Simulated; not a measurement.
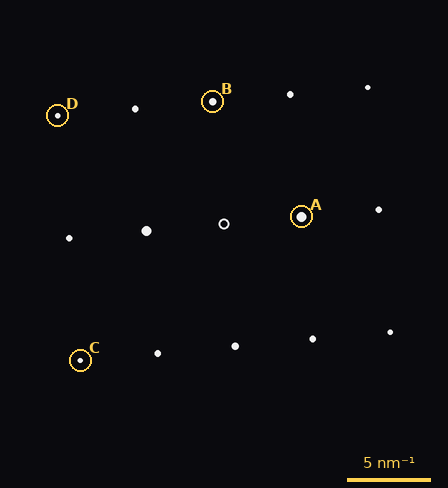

Simulated selected-area electron diffraction pattern (200 kV, kinematic approximation, thin crystal, B = 0.8 Å² for all atoms). The zone axis points towards the electron source and the pattern is seen from the source side.

Crystal: Ru, space group P6_3/mmc (No. 194), a = 2.702 Å, c = 4.266 Å (hexagonal axes). Structure: the end point of a relaxation with the program, DFT r2SCAN, scalar-relativistic, plane waves, PAW.

Spot A is indexed 0 0 -2 and spot B -1 2 0.

Q: What are the indices of the remaining marked spots?

A: C = −2A − B = 1 -2 4 (d = 0.837 Å). D = −2A + B = -1 2 4 (d = 0.837 Å).

Q: Give [uvw].

A: The cross product of A and B is parallel to [210]; every spot obeys hu + kv + lw = 0.

Q: What are the spacings of A and B and the angle between them?

A: d(A) = 2.133 Å, d(B) = 1.351 Å, and the angle is 90.0°.

Cost: the r2SCAN cell relaxation behind this (2 atoms in its input) needed 24 s (wall time) on one thread (processor not recorded). The program was a development build.
